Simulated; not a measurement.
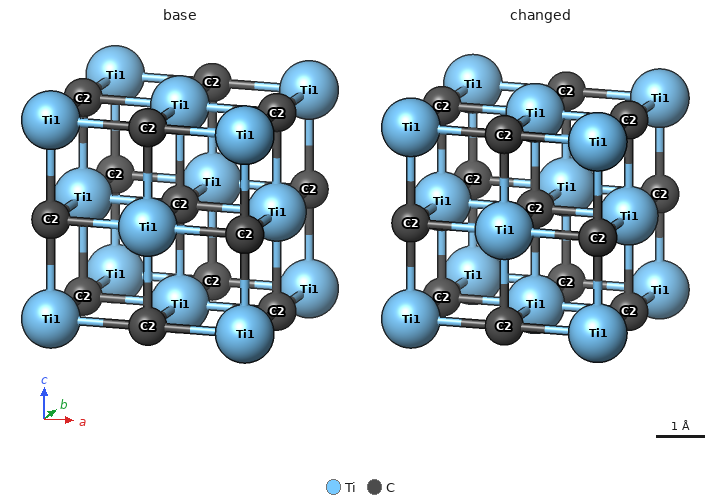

Left: a symmetric starting cell of TiC. Right: the same structure after one change, at the same scale. A ball-and-stick model of the conventional cell (4 times the calculation's cell), seen slightly off an axis. Lengths and directions refer to the drawn axes.

These are results of DFT PBE, scalar-relativistic, plane waves, PAW, not measurements. Settings: plane-wave cutoff 420 eV; k-point mesh 16 × 16 × 16; occupations gaussian; smearing width 0.1 eV; no spin polarisation.

Question: What was changed?

Answer: All lengths are scaled by −3.6 % (volume −10.4 %), the atoms keeping their fractional coordinates. No relaxation follows. The starting cell wasn't computed here and needn't be at equilibrium, so the pressure needn't be due to the change alone.

Question: What does the change do?

Answer: Near-neighbour distances before and after: C–Ti 2.164 → 2.086 Å. The space group stays Fm-3m (No. 225). The pressure is 35.6 GPa (not all of it need come from the change, since the unchanged cell can be under pressure at this level too). All forces vanish by symmetry.

The PBE single point behind this (2 atoms in its input) needed 3.5 s (wall time) on one thread (processor not recorded). The command was `dft run input.yaml --threads 1 --pin off --max-ram 1331MiB --backend cpu --events-out ev --progress --plain --runs-dir out`. The program was a development build.
